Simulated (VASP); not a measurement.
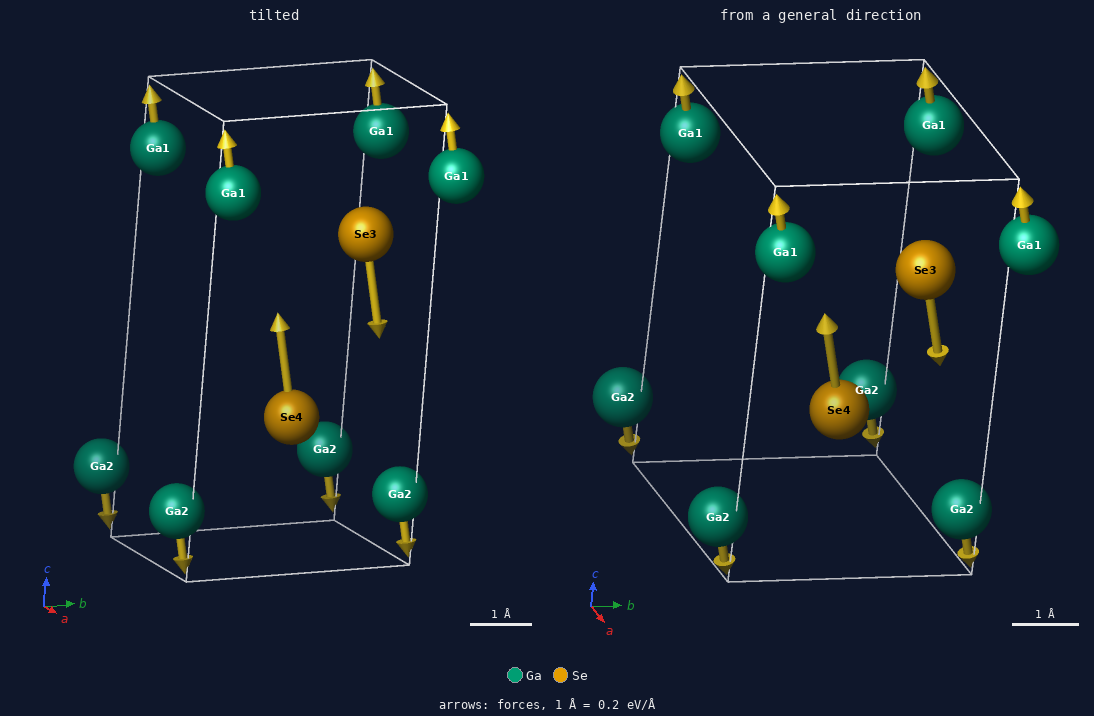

The figure gives a spheres-only picture of the atoms, viewed slightly off an axis and from a general direction. Atoms at the boundary of the cell (the run's own, in a reduced setting) (the box) are drawn once for each face, edge or corner they touch. The arrows are the computed forces on the atoms.

System: GaSe. Results below were computed with DFT, PBE, plane waves, PAW (VASP 6.6.1); the settings were 520 eV cutoff, k-points about 0.24 Å⁻¹ apart, Fermi-Dirac smearing of 0.02 eV.

> Has this structure been optimised to equilibrium?

No. The atoms still feel forces of up to about 0.27 eV/Å, far above a usual threshold of 0.01 to 0.03 eV/Å.

> Find the atom with the largest force.

Se3 and Se4, about 0.27 eV/Å.

> How do the mean forces compare between the elements?

Mean magnitudes: about Ga 0.13 eV/Å, Se 0.27 eV/Å.

Its origin is a structure listed in the Materials Project. Earlier steps of the study may have refined or changed the cell and positions. An electronic-structure calculation with VASP was run on it.

The PBE single point behind this (4 atoms in its input) took 11 min of wall time on one MPI rank of Intel Xeon Platinum 8488C. Command: `mpirun -np 1 vasp_std`. The host was shared with other jobs.
